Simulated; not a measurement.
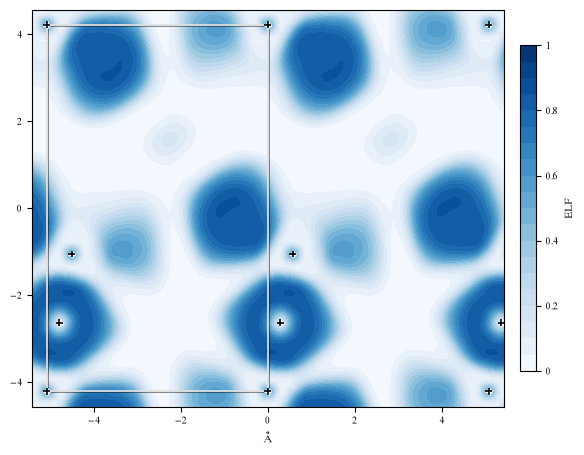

The electron localisation function on a plane through atoms (crosses mark nuclei in the plane).

All numbers below come from DFT r2SCAN, scalar-relativistic, plane waves, PAW.

Candidates:
A. NbAs, a = 3.46 Å, b = 3.46 Å, c = 11.77 Å, α = 90.00°, β = 90.00°, γ = 90.00°. Space group I4₁md.
B. SiO$_{2}$, a = 5.08 Å, b = 8.89 Å, c = 8.43 Å, α = 90.00°, β = 90.00°, γ = 90.00°. Space group C222₁; a cell that goes back to a database of computed crystals (as listed there, or changed since), not necessarily the ambient phase.
C. Ta, a = 3.30 Å, b = 3.30 Å, c = 3.30 Å, α = 90.00°, β = 90.00°, γ = 90.00°. Space group Im-3m; a cell that goes back to a database of computed crystals (as listed there, or changed since), not necessarily the ambient phase.

Which system is this?

Answer. Candidate B: SiO$_{2}$ on the (010) plane of the conventional cell, which holds Si and O. Si–O (1.61 Å): the ELF peaks at about 0.85 between the atoms (a polar covalent bond).

Run times: of two of the runs behind this (inputs of 2 to 12 atoms), the shorter took 23 s of wall time and the longer 6.2 min, on 1 to 2 threads of Intel Xeon Platinum 8259CL (Skylake/Cascade Lake) or Intel Xeon Platinum 8488C (Sapphire Rapids). The hosts were shared, and the program was a development build.
